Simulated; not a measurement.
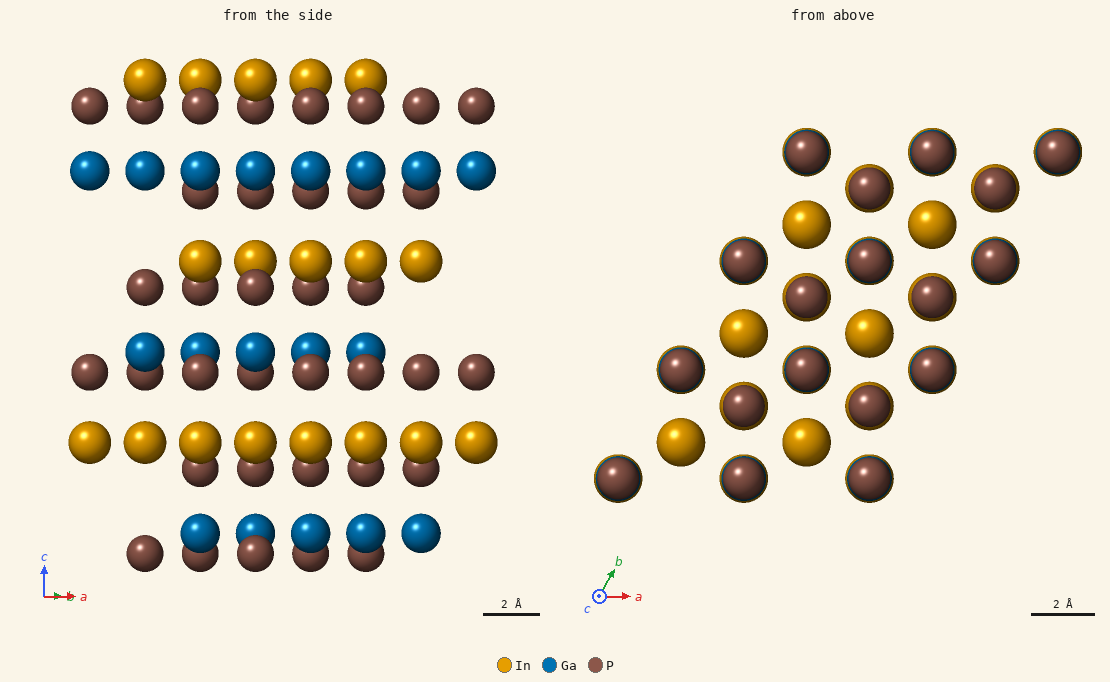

A spheres-only picture of a periodic slab, seen from the side and from above. The surface normal points up in side views; the vacuum is left out. 2×3 cells are drawn in the plane, with atoms at the edges repeated.

The cell holds 3 In, 3 Ga, 6 P.

### Which elements lie outermost on each side?

The top face ends in In, the bottom face in P. The faces differ, so the slab can carry a dipole.

### Read the thickness off the scale bar.

About 17 Å from the lowest to the highest atom.

### State the number of planes and their content from above.

Twelve planes: In / P / Ga / P / In / P / Ga / P / In / P / Ga / P.

The model was built from a structure listed in the Materials Project. The crystal was then opened or pressed together across a cut. The program was used for an electronic-structure calculation on it.

At this level of theory the run's own cell isn't at rest (forces up to 0.7 eV/Å), so its distances can differ from those at equilibrium, the more so the softer the solid.

Time and hardware: the r2SCAN single point behind this (12 atoms in its input) took 61 s of wall time on 2 threads of Arm Neoverse V2, with a peak memory of 1.3 GiB. The host was shared, and the program was a development build.
